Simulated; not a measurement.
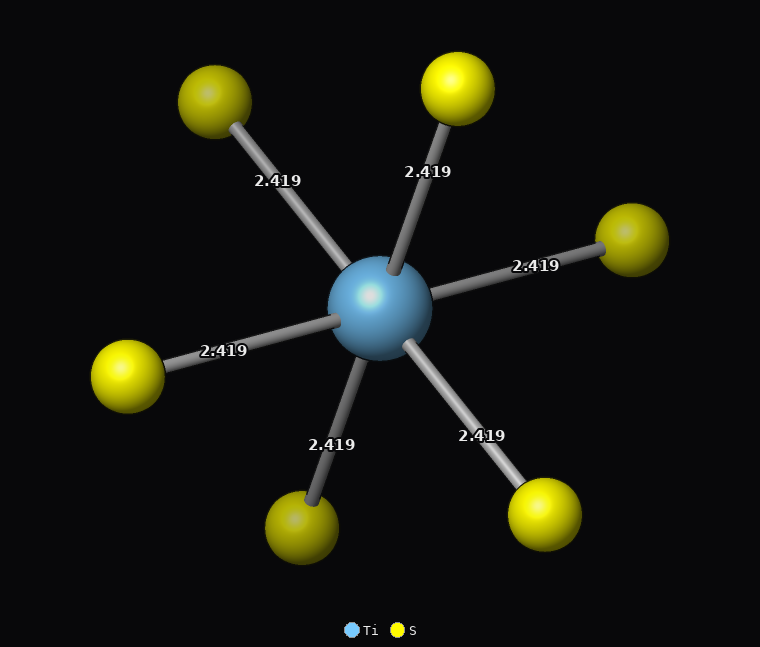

The surroundings of site Ti1 (at 0.000, 0.000, 0.000) in TiS2 in space group P-3m1, with bond lengths in Å.

Source of the atomic positions: the geometry relaxed with the program, DFT, r2SCAN+rVV10, plane waves, PAW.

```yaml
crystal:
  lattice:
    - [3.41083, 0.00000, 0.00000]
    - [-1.70542, 2.95387, 0.00000]
    - [0.00000, 0.00000, 5.74157]
  atoms:
    - { symbol: Ti, position: [0.00000, 0.00000, 0.00000] }
    - { symbol: S, position: [0.66667, 0.33333, 0.24478] }
    - { symbol: S, position: [0.33333, 0.66667, 0.75522] }
```

Bond valence s = exp((R0 − d)/b), R0 fitted to published crystal structures with b = 0.37 Å; R0 in Å: Ti3+–S 2.187; Ti4+–S 2.273.

Which oxidation state of Ti do these bonds support?

Answer. With the Ti3+ parameters the computed sum is 6 × 0.534 = 3.21. With the Ti4+ parameters the computed sum is 6 × 0.674 = 4.04. The sum matches its own assumption best for Ti4+, which also balances the formula's charge.

And over the whole structure?

Answer.
| site | x, y, z | formal valence | bond-valence sum | difference |
| --- | --- | --- | --- | --- |
| Ti1 | 0.000, 0.000, 0.000 | +4 | 4.08 | 0.08 |
| S1 | 0.667, 0.333, 0.245 | −2 | 2.04 | 0.04 |

These sums include all anions within 5 Å. The global instability index (root mean square of the differences over all atoms) is 0.06 v.u.: little strain.

Time and hardware: the r2SCAN+rVV10 relaxation behind this (3 atoms in its input) took 1.7 min of wall time on 2 threads (processor not recorded). Command: `dft run input.yaml --threads 2 --pin off --max-ram 2211MiB --backend cpu --events-out ev --progress --plain --runs-dir out`. The program was a development build.
